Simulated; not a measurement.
A series of calculations on AlGaN2

Part 1: Relaxation

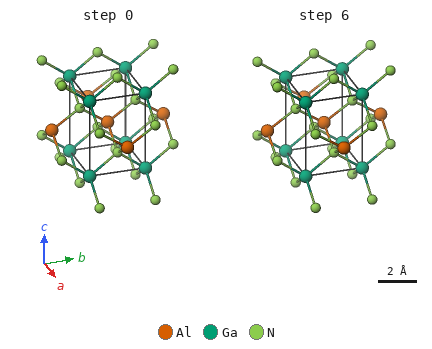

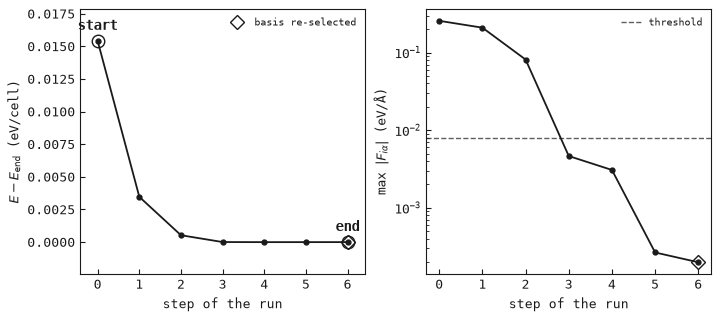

First and last geometry of a relaxation of a crystal of AlGaN2 (set up in Pmm2), with the history of the run. The picture is a ball-and-stick view of the cell of the calculation, seen from a free direction.

Case: uniaxial strain along a of +4.0 %; b, c and atoms relaxed.

Computed with DFT r2SCAN, scalar-relativistic, plane waves, PAW.

The input:
```yaml
crystal:
  lattice:
    - [3.2640674822, 0.0, 0.0]
    - [0.0, 3.1071411609, 0.0]
    - [0.0, 0.0, 4.3781331723]
  atoms:
    - { symbol: Al, position: [0.5, 0.5, 0.4988884499] }
    - { symbol: Ga, position: [0.0, 0.0, -0.0013568447] }
    - { symbol: "N", position: [0.5, 0.0, 0.7399991328] }
    - { symbol: "N", position: [0.0, 0.5, 0.262469262] }
basis:
  ecutwfc: 500
kpoints:
  mp_grid: { grid: [8, 8, 6] }
hamiltonian:
  xc: r2scan
scf:
  occupations: { method: gaussian, width: 0.02 }
output:
  forces: true
  stress: true
  eigenvalues: true
  write_density: true
  write_potential: true
  elf: true
  volumetric_format: npy
relax:
  adjacent_minimum: "off"
  f_tol: 0.008
  max_steps: 40
  cell: { stress_tol: 0.015, fix: [a, angles] }
```

Run as
```bash
dft run input.yaml --threads 1 --pin off --max-ram 2560MiB --backend cpu --events-out ev --progress --plain --runs-dir out
```

### Did the run converge, and what did it change?

It converged. After 5 accepted moves (6 points after the start) the energy has fallen by 15.4 meV per cell of the calculation. Largest force component: 0.26 eV/Å at the start, 0.0002 eV/Å at the end. The pressure goes from −3.50 to −3.82 GPa. The SCF was repeated once at an unchanged geometry on a basis and grid sized afresh for the cell, which shifted the energy by less than 0.05 meV per cell of the calculation at most. The atom that moves furthest relative to the cell is N4 (0.007 Å along +c). By element the largest moves are N 0.007 Å, Ga 0.005 Å, Al 0.005 Å. The volume changes by −0.1 %, with a unchanged at 3.264 Å, b 3.107 → 3.153 Å (+1.5 %), c 4.378 → 4.311 Å (−1.5 %). Some distances before and after: Ga2–N4 1.936 → 1.951 Å, Ga2–N3 1.986 → 1.972 Å, Al1–N3 1.878 → 1.893 Å, Al1–N4 1.933 → 1.918 Å. The space group stays Pmm2 (No. 25).

```json
{"step": "0", "E − E(0), meV/atom": "0.00", "largest force component, eV/Å": "0.2562", "pressure, GPa": "-3.50", "volume, Å³/atom": "11.101", "note": ""}
{"step": "1", "E − E(0), meV/atom": "-2.99", "largest force component, eV/Å": "0.2090", "pressure, GPa": "-3.79", "volume, Å³/atom": "11.105", "note": ""}
{"step": "2", "E − E(0), meV/atom": "-3.72", "largest force component, eV/Å": "0.0812", "pressure, GPa": "-3.72", "volume, Å³/atom": "11.091", "note": ""}
{"step": "3", "E − E(0), meV/atom": "-3.85", "largest force component, eV/Å": "0.0046", "pressure, GPa": "-3.86", "volume, Å³/atom": "11.096", "note": ""}
{"step": "4", "E − E(0), meV/atom": "-3.86", "largest force component, eV/Å": "0.0031", "pressure, GPa": "-3.81", "volume, Å³/atom": "11.093", "note": ""}
{"step": "5", "E − E(0), meV/atom": "-3.85", "largest force component, eV/Å": "0.0003", "pressure, GPa": "-3.82", "volume, Å³/atom": "11.093", "note": ""}
{"step": "6", "E − E(0), meV/atom": "-3.85", "largest force component, eV/Å": "0.0002", "pressure, GPa": "-3.82", "volume, Å³/atom": "11.093", "note": "same geometry, new basis"}
```

Part 2: Relaxation

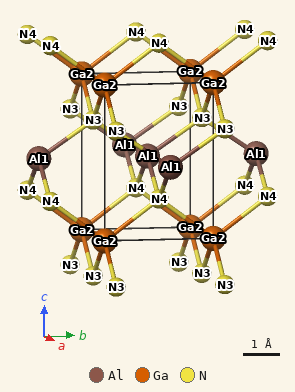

Crystalline AlGaN2 (set up in Pmm2), before the relaxation. The picture is a ball-and-stick view of the cell of the calculation, seen slightly off an axis.

Case: uniaxial strain along a of -2.0 %; b, c and atoms relaxed.

Computed with an electronic-structure code, DFT r2SCAN, scalar-relativistic, plane waves, PAW.

The input:
```yaml
crystal:
  lattice:
    - [3.0757558967, 0.0, 0.0]
    - [0.0, 3.1542190573, 0.0]
    - [0.0, 0.0, 4.4444685234]
  atoms:
    - { symbol: Al, position: [0.5, 0.5, 0.5] }
    - { symbol: Ga, position: [0.0, 0.0, 0.0] }
    - { symbol: "N", position: [0.5, 0.0, 0.7390831718] }
    - { symbol: "N", position: [0.0, 0.5, 0.2609168282] }
basis:
  ecutwfc: 500
kpoints:
  mp_grid: { grid: [8, 8, 6] }
hamiltonian:
  xc: r2scan
scf:
  occupations: { method: gaussian, width: 0.02 }
output:
  forces: true
  stress: true
  eigenvalues: true
relax:
  adjacent_minimum: "off"
  f_tol: 0.008
  max_steps: 40
  cell: { stress_tol: 0.015, fix: [a, angles] }
```

Command:
```bash
dft run input.yaml --threads 1 --pin off --max-ram 2560MiB --backend cpu --events-out ev --progress --plain --runs-dir out
```

> Predict the outcome.

The largest move relative to the cell is that of N4, 0.007 Å along −c. By element the largest moves are N 0.007 Å, Ga 0.006 Å, Al 0.005 Å. The drawn cell changes at constant volume: a unchanged at 3.076 Å, b 3.154 → 3.132 Å (−0.7 %), c 4.444 → 4.474 Å (+0.7 %). Near-neighbour distances that change, for instance: Ga2–N4 1.958 → 1.945 Å, Ga2–N3 1.926 → 1.937 Å, Al1–N4 1.869 → 1.880 Å, Al1–N3 1.902 → 1.891 Å. The space group stays Pmm2 (No. 25). After 4 accepted moves (5 points after the start) the energy has fallen by 1.6 meV per atom. Largest force component: 0.25 eV/Å at the start, 0.00047 eV/Å at the end. Pressure: 2.28 GPa at the start and 2.22 GPa at the end. The SCF was repeated once at an unchanged geometry on a basis and grid sized afresh for the cell, which shifted the energy by less than 0.05 meV per atom at most. The run took 3.1 min on 1 thread of Intel(R) Xeon(R) Processor @ 2.50GHz (Skylake/Cascade Lake), on a shared host, peak memory 0.53 GiB.

Step by step:

```
step  E − E(0), meV/atom  largest force component, eV/Å  pressure, GPa  volume, Å³/atom                      note
   0                0.00                         0.2533           2.28           10.780                          
   1               -1.02                         0.1925           2.30           10.775                          
   2               -1.54                         0.0531           2.22           10.775                          
   3               -1.59                         0.0102           2.25           10.774                          
   4               -1.59                         0.0005           2.22           10.775                          
   5               -1.59                         0.0005           2.22           10.775  same geometry, new basis
```

Part 3: A change

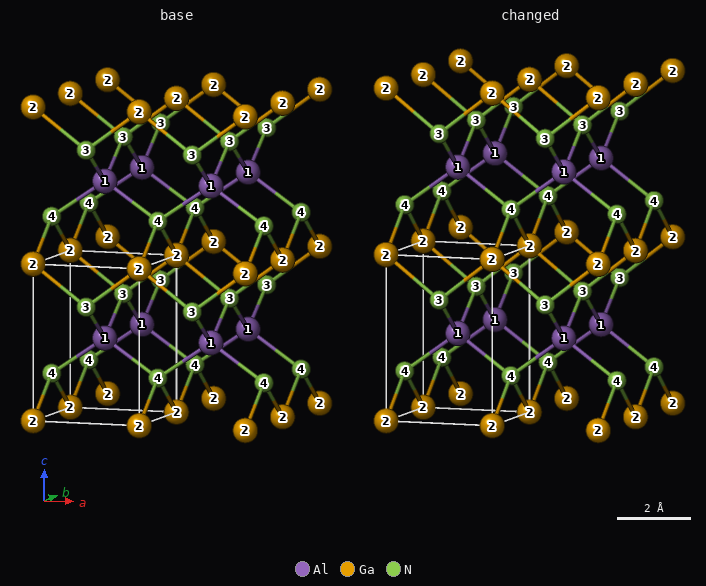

Left: solid AlGaN₂ (set up in P-4m2). Right: the same structure after one change, at the same scale. A ball-and-stick model of the cell of the calculation, repeated 2 × 2 × 2 with one cell outlined, seen slightly off an axis.

Method: DFT LDA, scalar-relativistic, plane waves, PAW. Settings: plane-wave cutoff 420 eV; k-point mesh 8 × 8 × 6; occupations gaussian; smearing width 0.02 eV; no spin polarisation.

### What distinguishes the right structure from the left one?

Strain along c alone, +6.0 %, is applied. The other axes are held and the atoms relaxed.

### How do the computed properties respond?

Energy change: +33.8 meV per atom. Pressure: 0.0 GPa before, −10.8 GPa after. The principal stresses (compression positive) are −16.7 GPa along c and −7.8 GPa across it. The drawn cell changes as follows: a = b unchanged at 3.115 Å, c 4.384 → 4.647 Å (+6.0 %); the volume changes by +6.0 %. The largest moves relative to the cell, 0.004 Å, are those of N3 and N4. N4 goes along −c. Al and Ga stay in place. Some distances before and after: Ga–N 1.930 → 1.969 Å, Al–N 1.880 → 1.918 Å.

Part 4: A change

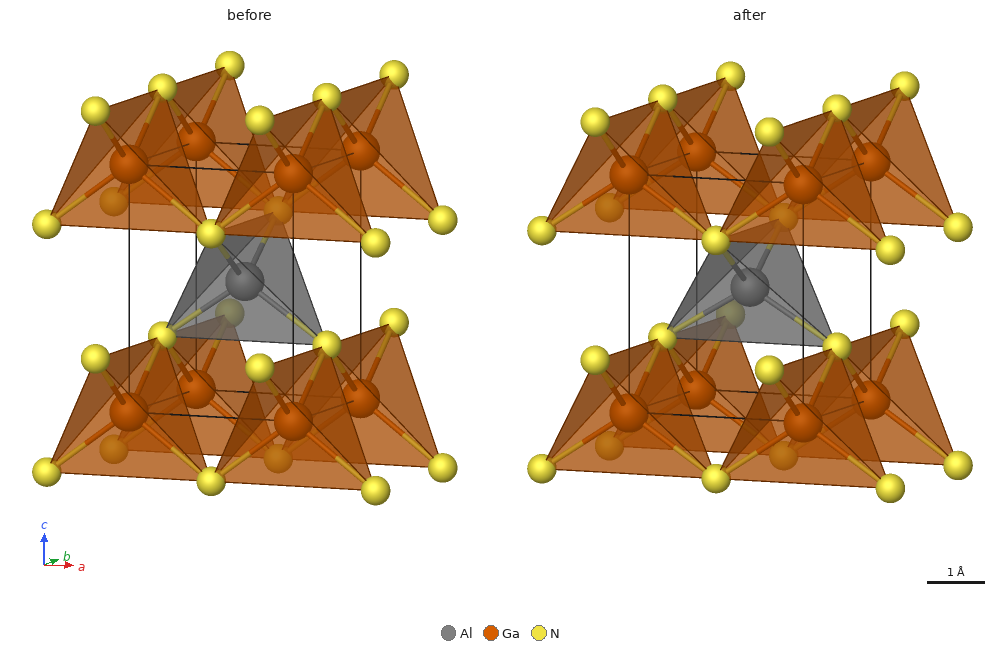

Left: crystalline AlGaN2 (set up in P-4m2). Right: the same structure after one change, at the same scale. The picture is a polyhedral view of the cell of the calculation, seen slightly off an axis.

Level of theory: DFT r2SCAN, scalar-relativistic, plane waves, PAW. (plane-wave cutoff 500 eV; k-point mesh 8 × 8 × 6; occupations gaussian; smearing width 0.02 eV; no spin polarisation)

Question: What distinguishes the right structure from the left one?

Answer: Uniaxial strain along a, +6.0 %, is applied. The b and c axes and the atoms are relaxed.

Question: And its effect?

Answer: The volume changes by +2.6 %, with a 3.139 → 3.327 Å (+6.0 %), b 3.139 → 3.162 Å (+0.7 %), c 4.422 → 4.251 Å (−3.9 %). An N atom moves most relative to the cell: 0.020 Å along +c. Largest moves by element: N 0.020 Å, Ga 0.016 Å, Al 0.014 Å. Among the bonded contacts that change: Al–N 1.892 → 1.892 to 1.932 Å, Ga–N 1.948 → 1.952 to 1.985 Å. The space group (tolerance 0.01 Å) goes from P-4m2 (No. 115) to Pmm2 (No. 25). The energy rises by 34.3 meV per atom. The pressure goes from 0.0 to −5.4 GPa. The principal stresses (compression positive) are −16.3 GPa along a and none across it.

Part 5: Series

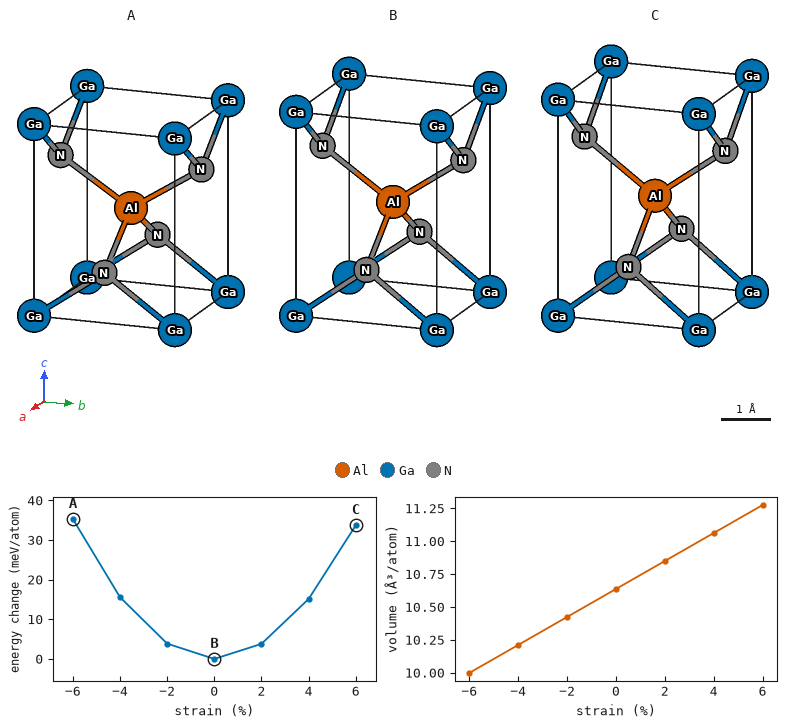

Members of a series of calculations on crystalline AlGaN2 (set up in P-4m2), marked on the first curve. Style: ball-and-stick. Shown: the cell of the calculation, slightly off an axis.

Level of theory: DFT LDA, scalar-relativistic, plane waves, PAW. Set-up: plane-wave cutoff 420 eV; k-point mesh 8 × 8 × 6; occupations gaussian; smearing width 0.02 eV; no spin polarisation.

Which kind of strain is it, and how does the structure respond?

Strain along c alone, the other axes held, atoms relaxed. A (strain −6.0 %): energy change 35.3 meV/atom, volume 10.00 Å³ per atom. B (strain 0.0 %): energy change 0.0 meV/atom, volume 10.64 Å³ per atom. C (strain 6.0 %): energy change 33.8 meV/atom, volume 11.28 Å³ per atom. The rest compares A with C. The volume changes by +12.8 %, with a = b unchanged at 3.115 Å, c 4.121 → 4.647 Å (+12.8 %). Near-neighbour distances before and after: Al–N 1.842 → 1.918 Å, Ga–N 1.894 → 1.969 Å.

Part 6: Scan

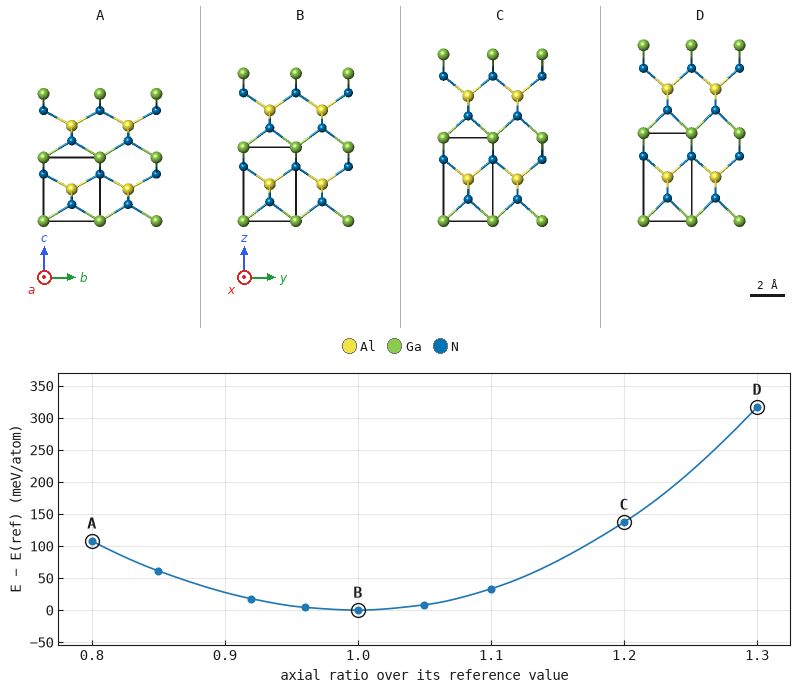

Energy scan for solid AlGaN$_{2}$ (P-4m2), in which the ratio of the cell's length along z to its lengths across, counted as 1 for the reference, is changed at fixed volume (a c/a path), with the atoms kept at their fractional coordinates. x, y and z are the Cartesian axes of the input. The lettered frames are marked on the plot. Style: ball-and-stick. Shown: the cell of the calculation, repeated 2 × 2 × 2 with one cell outlined, along the a axis.

These are results of DFT LDA, scalar-relativistic, plane waves, PAW, not measurements. (plane-wave cutoff 420 eV; k-point mesh 8 × 8 × 6; occupations gaussian; smearing width 0.05 eV; no spin polarisation). Energies (free energies at the smearing named) are counted from the cell as listed in its source, which wasn't relaxed.

### Read off the main features of the energy profile.

Of the computed points the lowest is at the relative ratio 1.00, 0 meV/atom. The end points stand at 108 meV/atom (0.80) and 317 meV/atom (1.30). The unrelaxed reference is under a pressure of −5.0 GPa. The distortion keeps the space group P-4m2. At the relative ratio 1.30 the cell of the drawing goes a 3.141 → 2.878 Å, b 3.141 → 2.878 Å, c 4.424 → 5.269 Å.

The computed points:

```csv
axial ratio over its reference value,E − E(ref) (meV/atom)
0.80,108
0.85,61
0.92,18
0.96,4
1.00,0
1.05,8
1.10,33
1.20,137
1.30,317
```
